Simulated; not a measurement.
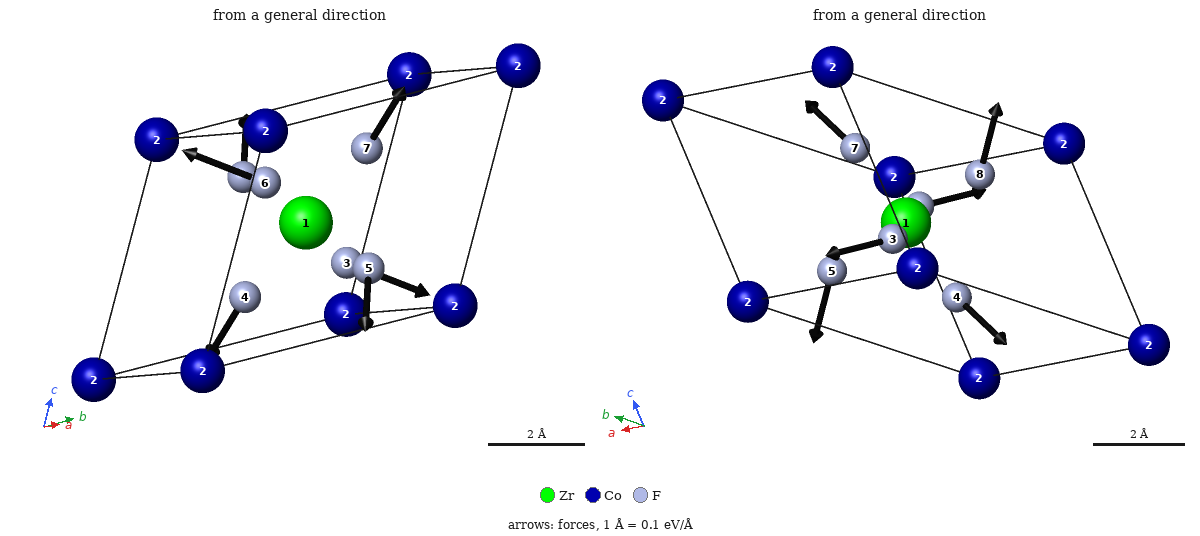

Drawn in the spheres-only manner and seen from two general directions. The box is the cell (the run's own, in a reduced setting); atoms on or close to its faces, edges and corners are drawn wherever they repeat. The arrows are the computed forces on the atoms.

System: ZrCoF6. Calculation details: DFT PBE, scalar-relativistic, plane waves, PAW; a kinetic-energy cutoff of 420 eV, k-points about 0.12 Å⁻¹ apart, Gaussian smearing of 0.1 eV, collinear spins.

Q: Judging by the arrows, is the geometry relaxed?

A: No. The atoms still feel forces of up to about 0.16 eV/Å, above a usual threshold of 0.01 to 0.03 eV/Å.

The cell started as a structure as deposited in the Crystallography Open Database. Earlier steps of the study may have refined or changed the cell and positions. A calculation with the program used it as input.

Timing: the PBE single point behind this (8 atoms in its input) needed 7.3 min of wall time on one thread of Intel Xeon at 2.7 GHz, with a peak memory of 2 GiB. The host was shared, and the program was a development build.
